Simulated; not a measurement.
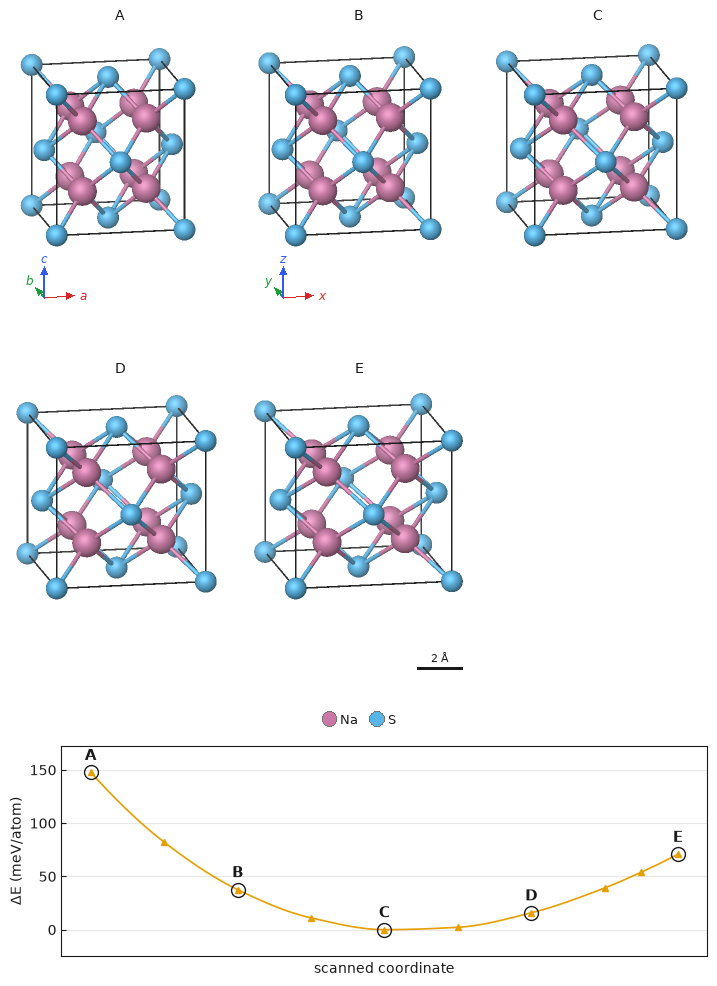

A scan of solid Na$_{2}$S (Fm-3m) along one coordinate. x, y and z are the Cartesian axes of the input. Style: ball-and-stick. Shown: the conventional cell (4 times the calculation's cell), slightly off an axis. Lengths and directions refer to the drawn axes.

These are results of DFT PBE, scalar-relativistic, plane waves, PAW, not measurements. (plane-wave cutoff 420 eV; k-point mesh 6 × 6 × 6; occupations gaussian; smearing width 0.05 eV; no spin polarisation). Energies (free energies at the smearing named) are counted from the cell as listed in its source, which wasn't relaxed.

Q: What is being scanned?

A: The cell is strained equally along x and y, with the atoms kept at their fractional coordinates. In the frames the strain is −0.10 (A), −0.05 (B), 0.00 (C), 0.05 (D), 0.10 (E). Of the computed points the lowest is at the strain 0.00, 0.0 meV/atom. At the ends of the scan the energy is 147.6 meV/atom (−0.10) and 70.7 meV/atom (0.10). The distortion takes the space group from Fm-3m to I4/mmm. At the strain −0.10 the cell of the drawing goes a 6.526 → 5.873 Å, b 6.526 → 5.873 Å.

Timing: 10 of the runs behind this (PBE single point; inputs of 3 atoms) took 1.4 to 2.3 s of wall time each (median 1.7 s), on one thread of Arm Neoverse V2. Launch command: `dft run input.yaml --threads 1 --pin off --max-ram 2560MiB --backend cpu --events-out ev --progress --plain --runs-dir out`. The hosts were shared, and the program was a development build.
